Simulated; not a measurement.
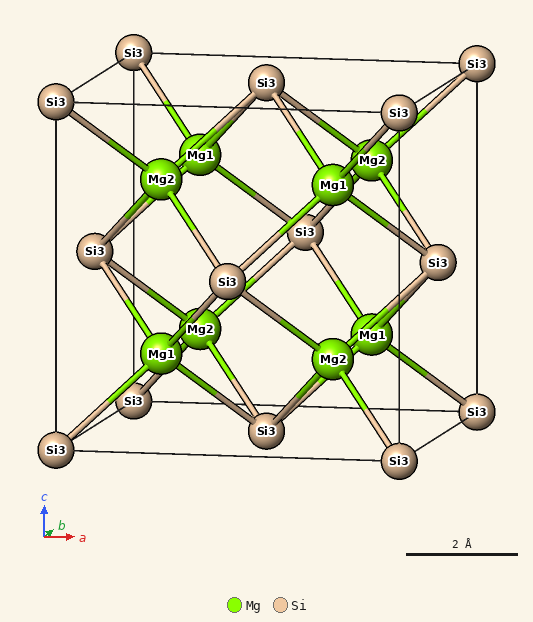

The structure (ball-and-stick view of the cell 4 times as large as that of the calculation, set on its symmetry axes, seen slightly off an axis; atoms are numbered from 1 in the order of the input). Near neighbours in the crystal (not all of them lie inside the picture): Mg has 4 Si at 2.76 Å; Si has 8 Mg at 2.76 Å.

# Phonon calculation of Mg2Si (part 1 of 2)

The run: phonon calculation of Mg2Si (Fm-3m, 3 atoms in the cell). Method and program: DFT, PBEsol, plane waves, PAW, no spin polarisation.

The structure derives from an entry of the Crystallography Open Database. Figures and captions count atoms from 1; the log counts them from 0 in places.

Input file
```yaml
crystal:
  lattice:
    - [0.0, 3.1840860555, 3.1840860555]
    - [3.1840860555, 0.0, 3.1840860555]
    - [3.1840860555, 3.1840860555, 0.0]
  atoms:
    - { symbol: Mg, position: [0.25, 0.25, 0.25] }
    - { symbol: Mg, position: [0.75, 0.75, 0.75] }
    - { symbol: Si, position: [0.0, 0.0, 0.0] }
kpoints:
  mp_grid: { grid: [10, 10, 10] }
scf:
  occupations: { method: fermi_dirac, width: 0.1 }
  eigensolver: { kind: davidson }
hamiltonian:
  xc: pbesol
  pseudopotentials: { kind: paw }
phonons:
  qmesh: [2, 2, 2]
  qpath:
    path:
      - [0.0, 0.0, 0.0]
      - [0.5, 0.0, 0.5]
      - [0.625, 0.25, 0.625]
      - [0.375, 0.375, 0.75]
      - [0.0, 0.0, 0.0]
      - [0.5, 0.5, 0.5]
      - [0.5, 0.25, 0.75]
      - [0.5, 0.0, 0.5]
    npoints: 6
  temperatures: { t_min: 0, t_max: 1000, t_step: 100 }
```

Hardware: 2 threads of Intel Xeon (Sapphire Rapids), 16 GiB of memory available, shared host.

Run as:
```bash
dft run input.yaml --threads 2 --pin off --max-ram 6144MiB --backend cpu --events-out ev --progress --plain --runs-dir out
```

Log
```
Warning: phonons: the dynamical matrix that this run interpolates holds no multipole term above the dipole-dipole one, and a site of this crystal is no centre of inversion, so its interpolated transverse optical and acoustic branches and sound speeds can stay off near Gamma, and the density of states and the thermodynamics with them. What a run solves at a wave vector of phonons.qpoints, Gamma apart, where the deck admits one, is free of this, and under fd what a larger phonons.supercell samples
Engine: dft, x86_64-unknown-linux-gnu
Pseudopotentials: kind: paw
Pseudopotential: Mg, paw, valence charge 10, recommended cutoff 420 eV (normal), Mg.paw
Pseudopotential: Si, paw, valence charge 4, recommended cutoff 420 eV (normal), Si.paw
Functional definition: PBEsol
  exchange = pbesol_x
  correlation = pbesol_c
Crystal: 6 atoms, lattice volume = 129.126 Å³
Basis set: ecut = 420 eV, 2509 PW (Γ), FFT grids on a1, a2, −a1+a2+a3, exchange–correlation on 64×64×90 points (8 copies of the dense FFT grid, shifted against one another)
Bands: 31, of which v1, the nominal top of the filled ones, is band 24 counted from 1 (23 counted from 0)
Symmetry: 32 space group operations
k-points: 63 of 500
Non-local potential: Mg, projectors of the file, l = 0: 3, l = 1: 2, l = 2: 1
Non-local potential: Si, projectors of the file, l = 0: 2, l = 1: 2, l = 2: 2
PAW form: soft (Blöchl's): semilocal exchange-correlation on the pseudo side does not see the compensation charge
PAW frozen core: Mg, regenerated for the run's functional, and the local potential with it (the file was generated under x = pbe(κ = 0.804, μ = 0.2195149727645171), c = pbe(β = 0.06672455060314922))
PAW frozen core: Si, regenerated for the run's functional, and the local potential with it (the file was generated under x = pbe(κ = 0.804, μ = 0.2195149727645171), c = pbe(β = 0.06672455060314922))
PAW one-centre angular grid: Mg, 110 points (default); XC on 64 Gauss nodes
PAW one-centre angular grid: Si, 110 points (default); XC on 64 Gauss nodes
Initial density: handed on by an earlier stage of this run
Initial wavefunctions: those handed on with the density
Functional: x = pbesol(κ = 0.804, μ = 0.12345679012345678), c = pbesol(β = 0.046)
SCF iter   1: F=—  HF=-8892.126727 eV  |F-HF|=—  |Δ(HF+E_count)|=         —  Δρ=2.09e-7  dr2=4.03e-11  ethr=1.30e-12  ⟨swp⟩=2.0  Hψ=3500  notcnv=0
preconditioner: auto → Kerker (q_TF=auto, 2.313 Å⁻¹)  [metal: Δε(μ)=0.143 eV  Ē_g=6.674 eV  σ=0.100 eV  W_gap=0.32  n_scr=28 (ndim 8)  ℏωp=13.1 eV  f_vac=0.003  D(μ)=0.33/eV (n_scr^D=0)]
SCF iter   2: F=-8892.126727 eV  HF=-8892.126727 eV  |F-HF|=1.09e-11  |Δ(HF+E_count)|=  1.46e-11  Δρ=1.23e-7  dr2=1.73e-11  ethr=1.00e-12  ⟨swp⟩=2.0  Hψ=3500  notcnv=0
SCF 1 converged in 2 iterations: F = -8892.126727 eV  dr2 = 1.73e-11
  Residual-converged pass: ⟨swp⟩=3.0  Hψ=3822  notcnv=0  max |occ|·‖R‖ = 1.7e-7 eV (tolerance 1.7e-7 eV)  dr2=1.68e-11  dr2_onsite=1.13e-12  max |Δocc| = 3.1e-13
  greatest PAW one-centre occupation: 1.000 electrons in one spin orbital (limit 2), on the Mg atom at site 4 (counted from 0), in its partial waves of l = 0
Crystal: 3 atoms, lattice volume = 64.563 Å³
Basis set: ecut = 420 eV, 1243 PW (Γ), exchange–correlation on 64×64×64 points (8 copies of the dense FFT grid, shifted against one another)
Bands: 16, of which v1, the nominal top of the filled ones, is band 12 counted from 1 (11 counted from 0)
Symmetry: 48 space group operations
k-points: 47 of 1000
Initial density: read from a saved state, or passed on in memory by an earlier SCF of this step, an earlier step, the calling program or the single point that the run made first
Initial wavefunctions: pseudopotential atomic-orbital guess
iter 1 solved again at ethr=3.53e-7 eV; its pass at ethr=1.00e-1 eV (dr2=8.46e-5 eV) is discarded
SCF iter   1: F=—  HF=-4446.063373 eV  |F-HF|=—  |Δ(HF+E_count)|=         —  Δρ=3.55e-7  dr2=1.08e-10  ethr=3.53e-7  ⟨swp⟩=2.0  Hψ=8455  notcnv=0
eigensolver tolerance schedule: the retry pair's looser diagonalisation over-reported the residual by 949341.92 of it (diagonalisation noise at an unbounded share of the residual, at the tolerance the schedule requests for it); recorded, not acted on — ethr = c·dr2/N_el stays at c = 1.0e-1
preconditioner: auto → Kerker (q_TF=auto, 2.313 Å⁻¹)  [metal: Δε(μ)=0.143 eV  Ē_g=6.985 eV  σ=0.100 eV  W_gap=0.32  n_scr=14 (ndim 8)  ℏωp=13.1 eV  f_vac=0.002  D(μ)=0.16/eV (n_scr^D=0)]
SCF iter   2: F=-4446.063364 eV  HF=-4446.063364 eV  |F-HF|=9.09e-13  |Δ(HF+E_count)|=   9.13e-6  Δρ=1.45e-7  dr2=1.14e-11  ethr=1.00e-12  ⟨swp⟩=5.6  Hψ=2750  notcnv=0
SCF 2 converged in 2 iterations: F = -4446.063364 eV  dr2 = 1.14e-11
  greatest PAW one-centre occupation: 1.000 electrons in one spin orbital (limit 2), on the Mg atom at site 1 (counted from 0), in its partial waves of l = 0
k-points: 102 of 1000 (irreducible under 8 space group operations, time reversal used)
iter 1 solved again at ethr=1.18e-6 eV; its pass at ethr=1.00e-1 eV (dr2=2.83e-4 eV) is discarded
SCF iter   1: F=—  HF=-4446.061268 eV  |F-HF|=—  |Δ(HF+E_count)|=         —  Δρ=1.99e-4  dr2=7.26e-5  ethr=1.18e-6  ⟨swp⟩=8.1  Hψ=14565  notcnv=0
preconditioner: auto → none  [insulator: Δε(μ)=0.143 eV  Ē_g=6.985 eV  n_scr=14 (ndim 8)  ℏωp=13.1 eV  f_vac=0.002  ε∞_Penn≈4.5]
iter 2 solved again at ethr=1.22e-8 eV; its pass at ethr=3.03e-7 eV (dr2=2.93e-6 eV) is discarded
SCF iter   2: F=—  HF=-4446.061248 eV  |F-HF|=—  |Δ(HF+E_count)|=   2.01e-5  Δρ=5.49e-5  dr2=2.96e-6  ethr=1.22e-8  ⟨swp⟩=2.7  Hψ=8174  notcnv=0  defer=1
SCF iter   3: F=—  HF=-4446.061248 eV  |F-HF|=—  |Δ(HF+E_count)|=   1.91e-7  Δρ=2.45e-5  dr2=6.35e-7  ethr=1.22e-8  ⟨swp⟩=2.1  Hψ=3682  notcnv=0  defer=1
SCF iter   4: F=—  HF=-4446.061248 eV  |F-HF|=—  |Δ(HF+E_count)|=   3.30e-8  Δρ=1.65e-6  dr2=2.75e-9  ethr=2.65e-9  ⟨swp⟩=3.0  Hψ=4037  notcnv=0  defer=1
SCF iter   5: F=-4446.061248 eV  HF=-4446.061248 eV  |F-HF|=4.73e-11  |Δ(HF+E_count)|=  5.72e-10  Δρ=4.56e-7  dr2=9.63e-11  ethr=1.15e-11  ⟨swp⟩=4.2  Hψ=5358  notcnv=0  defer=2
SCF 3 converged in 5 iterations: F = -4446.061248 eV  dr2 = 9.63e-11
NSCF: frozen V_eff on 102 k-points
NSCF: frozen V_eff on 64 k-points
DFPT response loops at Γ: preconditioner auto → Resta (q_TF=auto, 2.313 Å⁻¹)  ε∞=20.8 (no band partly filled); β = 1.00, the filter's whole step (`scf.mixing.beta` (0.50) is not read by the response loops at its default; to damp them type it under 1.00, their step now; it binds the ground state too); Broyden in place of MSR1
── the response to a field inside a basis, on 10×10×10 k-points: an SCF that follows is theirs, and a resumed run solves both again ──
Bands: 13, of which v1, the nominal top of the filled ones, is band 12 counted from 1 (11 counted from 0)
k-points: 110 of 1000 (irreducible under 12 space group operations)
Initial wavefunctions: pseudopotential atomic-orbital guess (no wavefunctions were taken with the density)
Eigensolver: Dense (110 Hₖ)
SCF iter   1: F=—  HF=-4446.060161 eV  |F-HF|=—  |Δ(HF+E_count)|=         —  Δρ=4.78e-5  dr2=1.57e-6  ethr=1.00e-1
preconditioner: auto → none  [insulator: Δε(μ)=0.250 eV  Ē_g=5.311 eV  n_scr=14 (ndim 8)  ℏωp=13.1 eV  f_vac=0.003  ε∞_Penn≈7.1]
SCF iter   2: F=—  HF=-4446.060161 eV  |F-HF|=—  |Δ(HF+E_count)|=   3.24e-8  Δρ=2.14e-5  dr2=1.00e-7  ethr=6.56e-9
SCF iter   3: F=-4446.060161 eV  HF=-4446.060161 eV  |F-HF|=2.47e-8  |Δ(HF+E_count)|=   9.20e-8  Δρ=9.32e-6  dr2=1.99e-8  ethr=4.18e-10
SCF 1 converged in 3 iterations: F = -4446.060161 eV  dr2 = 1.99e-8
DFPT response loops at Γ: preconditioner auto → none (the input reference at scf.mixing.eps_inf says where Resta's filter doesn't serve); β = 0.50; Broyden in place of MSR1
Symmetry: 2 space group operations
k-points: 141 of 500 (time reversal used)
iter 1 solved again at ethr=4.26e-8 eV; its pass at ethr=1.00e-1 eV (dr2=2.04e-5 eV) is discarded
SCF iter   1: F=—  HF=-8892.126820 eV  |F-HF|=—  |Δ(HF+E_count)|=         —  Δρ=6.52e-5  dr2=1.66e-5  ethr=4.26e-8  ⟨swp⟩=5.4  Hψ=15918  notcnv=0
SCF iter   2: F=—  HF=-8892.126712 eV  |F-HF|=—  |Δ(HF+E_count)|=   1.08e-4  Δρ=4.40e-5  dr2=7.83e-6  ethr=3.45e-8  ⟨swp⟩=2.0  Hψ=7829  notcnv=0
iter 3 solved again at ethr=2.21e-10 eV; its pass at ethr=1.63e-8 eV (dr2=1.06e-7 eV) is discarded
SCF iter   3: F=—  HF=-8892.126710 eV  |F-HF|=—  |Δ(HF+E_count)|=   1.94e-6  Δρ=7.86e-6  dr2=1.13e-7  ethr=2.21e-10  ⟨swp⟩=4.1  Hψ=18780  notcnv=0
SCF iter   4: F=—  HF=-8892.126710 eV  |F-HF|=—  |Δ(HF+E_count)|=   2.46e-8  Δρ=2.39e-6  dr2=1.95e-8  ethr=2.21e-10  ⟨swp⟩=3.5  Hψ=9089  notcnv=0
SCF iter   5: F=—  HF=-8892.126710 eV  |F-HF|=—  |Δ(HF+E_count)|=   3.10e-9  Δρ=9.41e-7  dr2=4.07e-9  ethr=4.07e-11  ⟨swp⟩=2.5  Hψ=7921  notcnv=0
SCF iter   6: F=—  HF=-8892.126710 eV  |F-HF|=—  |Δ(HF+E_count)|=  5.57e-10  Δρ=4.36e-7  dr2=4.36e-10  ethr=8.47e-12  ⟨swp⟩=3.5  Hψ=8742  notcnv=0
SCF iter   7: F=—  HF=-8892.126710 eV  |F-HF|=—  |Δ(HF+E_count)|=    0.00e0  Δρ=9.47e-8  dr2=1.06e-11  ethr=1.33e-12 (applied; sched 1.00e-12)  ⟨swp⟩=4.0  Hψ=10934  notcnv=0
SCF iter   8: F=-8892.126710 eV  HF=-8892.126710 eV  |F-HF|=0.00e0  |Δ(HF+E_count)|=  1.82e-12  Δρ=2.27e-8  dr2=7.99e-13  ethr=1.00e-12  ⟨swp⟩=2.0  Hψ=7818  notcnv=0
SCF 2 converged in 8 iterations: F = -8892.126710 eV  dr2 = 7.99e-13
  Residual-converged pass: ⟨swp⟩=4.8  Hψ=14689  notcnv=0  max |occ|·‖R‖ = 9.9e-9 eV (tolerance 1.0e-8 eV)  dr2=7.19e-13  dr2_onsite=6.30e-14  max |Δocc| = 2.2e-9
k-points: 156 of 500 (time reversal used)
iter 1 solved again at ethr=5.88e-8 eV; its pass at ethr=1.00e-1 eV (dr2=2.82e-5 eV) is discarded
SCF iter   1: F=—  HF=-8892.126819 eV  |F-HF|=—  |Δ(HF+E_count)|=         —  Δρ=3.85e-5  dr2=2.43e-6  ethr=5.88e-8  ⟨swp⟩=5.0  Hψ=23077  notcnv=0
preconditioner: auto → Kerker (q_TF=auto, 2.313 Å⁻¹)  [metal: Δε(μ)=0.140 eV  Ē_g=6.674 eV  σ=0.100 eV  W_gap=0.32  n_scr=28 (ndim 8)  ℏωp=13.1 eV  f_vac=0.003  D(μ)=0.33/eV (n_scr^D=0)]
SCF iter   2: F=—  HF=-8892.126715 eV  |F-HF|=—  |Δ(HF+E_count)|=   1.05e-4  Δρ=2.35e-5  dr2=1.01e-6  ethr=5.06e-9  ⟨swp⟩=2.2  Hψ=8690  notcnv=0
iter 3 solved again at ethr=5.50e-11 eV; its pass at ethr=2.10e-9 eV (dr2=2.64e-8 eV) is discarded
SCF iter   3: F=—  HF=-8892.126714 eV  |F-HF|=—  |Δ(HF+E_count)|=   1.31e-7  Δρ=3.54e-6  dr2=2.67e-8  ethr=5.50e-11  ⟨swp⟩=4.0  Hψ=21596  notcnv=0
SCF iter   4: F=—  HF=-8892.126714 eV  |F-HF|=—  |Δ(HF+E_count)|=   5.44e-9  Δρ=1.37e-6  dr2=9.38e-9  ethr=5.50e-11  ⟨swp⟩=2.3  Hψ=8715  notcnv=0
SCF iter   5: F=—  HF=-8892.126714 eV  |F-HF|=—  |Δ(HF+E_count)|=   1.53e-9  Δρ=6.76e-7  dr2=1.98e-9  ethr=1.95e-11  ⟨swp⟩=3.3  Hψ=9499  notcnv=0
SCF iter   6: F=—  HF=-8892.126714 eV  |F-HF|=—  |Δ(HF+E_count)|=  3.40e-10  Δρ=3.34e-7  dr2=3.11e-10  ethr=4.12e-12  ⟨swp⟩=3.0  Hψ=9481  notcnv=0
SCF iter   7: F=—  HF=-8892.126714 eV  |F-HF|=—  |Δ(HF+E_count)|=  5.09e-11  Δρ=1.28e-7  dr2=2.33e-11  ethr=1.26e-12 (applied; sched 1.00e-12)  ⟨swp⟩=3.0  Hψ=11493  notcnv=0
SCF iter   8: F=-8892.126714 eV  HF=-8892.126714 eV  |F-HF|=0.00e0  |Δ(HF+E_count)|=  1.09e-11  Δρ=4.40e-8  dr2=4.11e-12  ethr=1.00e-12  ⟨swp⟩=2.0  Hψ=8649  notcnv=0
SCF 3 converged in 8 iterations: F = -8892.126714 eV  dr2 = 4.11e-12
  Residual-converged pass: ⟨swp⟩=4.8  Hψ=16455  notcnv=0  max |occ|·‖R‖ = 9.9e-9 eV (tolerance 1.0e-8 eV)  dr2=3.91e-12  dr2_onsite=9.59e-13  max |Δocc| = 4.9e-10
iter 1 solved again at ethr=2.86e-11 eV; its pass at ethr=1.00e-1 eV (dr2=1.37e-8 eV) is discarded
```

Run time: the run behind this took 2.4 min of wall time on 2 threads of Intel Xeon Platinum 8488C (Sapphire Rapids). The machine was shared, and the program was a development build.
